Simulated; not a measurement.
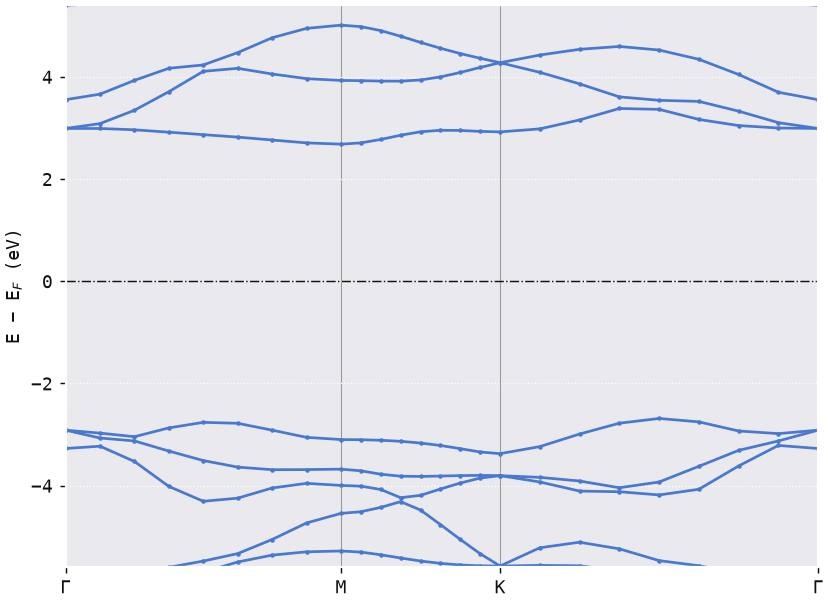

Band structure. Energies are counted from the Fermi level.

### Which system does the plot belong to?
A. HfO₂ (slab), 3 atoms in the cell, 1T type; r2SCAN
B. VS₂ (slab), 3 atoms in the cell, strain along x −0.020, atoms relaxed; PBE+D3(BJ), no spin polarisation
C. Ti₂NCl₂ (slab), 5 atoms in the cell, M2XT2-fcc type, biaxial strain −0.040, atoms relaxed; PBE+D3(BJ)

A. The bands leave a gap. The gap along this path is 5.37 eV and indirect, from the valence-band top between K and Γ to the conduction-band bottom at M; the smallest direct gap is 5.60 eV, between Γ and M. The top valence band spans 0.7 eV and the lowest conduction band 0.7 eV. The direct gaps are 5.78 eV at M, 6.30 eV at K and 5.90 eV at Γ.

Level of theory: DFT r2SCAN, scalar-relativistic, plane waves, PAW, no spin polarisation, 9×9×1 k mesh, 500 eV cutoff, Gaussian smearing of 0.02 eV.

The atoms aren't at rest in this cell (largest force 0.3 eV/Å), so the relaxed material can differ. Spin-orbit coupling is left out, which matters for Hf.

Wall time of the runs: r2SCAN single point (3 atoms), 22 s on one thread; PBE+D3(BJ) relaxation (2 runs, 3 to 5 atoms), 28 to 29 s each on 2 threads. The processor wasn't recorded. This isn't a like-for-like benchmark. The program was a development build.
